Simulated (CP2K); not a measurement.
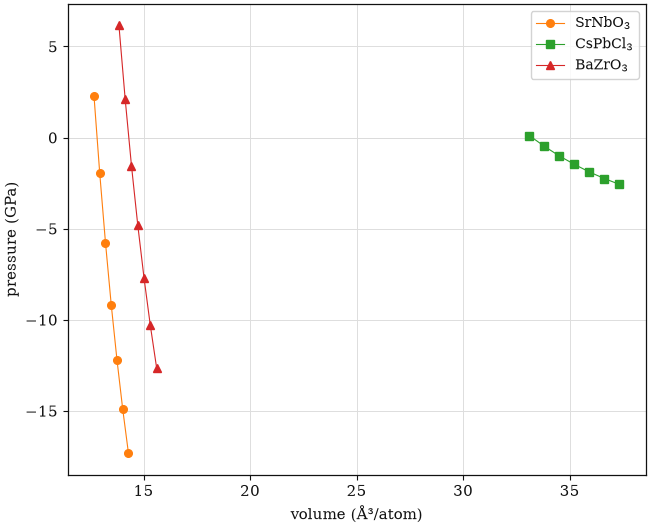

**Figure.** Pressure against volume, with one curve for each compound, for BaZrO₃, CsPbCl₃ and SrNbO₃ (all in space group Pm-3m (No. 221)).

Settings that differ: SrNbO3: density cutoff 8160 eV, k mesh 7×7×7, smearing width 0.05 eV; CsPbCl3: density cutoff 6120 eV, k mesh 5×5×5, smearing width 0.0259 eV; BaZrO3: density cutoff 8160 eV, k mesh 6×6×6, smearing width 0.05 eV.

The fitted equilibrium volumes, smallest first, are SrNbO₃ 12.815, BaZrO₃ 14.302, CsPbCl₃ 33.230 Å³/atom. The fitted bulk moduli, smallest first, are CsPbCl₃ 29.1, BaZrO₃ 175.4, SrNbO₃ 203.6 GPa. For SrNbO₃, the pressure falls from 2.29 GPa at volume 12.67 Å³/atom to −17.33 GPa at 14.29 Å³/atom, and changes sign near 12.82 Å³/atom. For CsPbCl₃, the pressure falls from 0.11 GPa at volume 33.10 Å³/atom to −2.57 GPa at 37.33 Å³/atom, and changes sign near 33.24 Å³/atom. For BaZrO₃, the pressure falls from 6.16 GPa at volume 13.84 Å³/atom to −12.63 GPa at 15.61 Å³/atom, and changes sign near 14.31 Å³/atom.

Method: DFT in Gaussian orbitals with a plane-wave density, no spin polarisation; energies at scaled volumes of the given cell, shape and fractions fixed, counted from the fit's minimum, third-order Birch-Murnaghan fit (CP2K 2026.2). Level: LDA.

```
    setting                         value
occupations                   Fermi–Dirac
 potentials  GTH PADE with UZH TZVP basis
```

Keep in mind: the fit and the printed pressures don't fully agree, or the minimum lies near the end of the range (CsPbCl3); spin-orbit coupling left out, heavy elements (CsPbCl3).

Cost: 3 timed runs behind this (LDA equation of state; inputs of 5 atoms) needed 54 s to 6.5 min of wall time each, on 2 to 4 threads of Arm Neoverse V2 or Intel Xeon Platinum 8488C (Sapphire Rapids). The hosts were shared, so the times are rough.
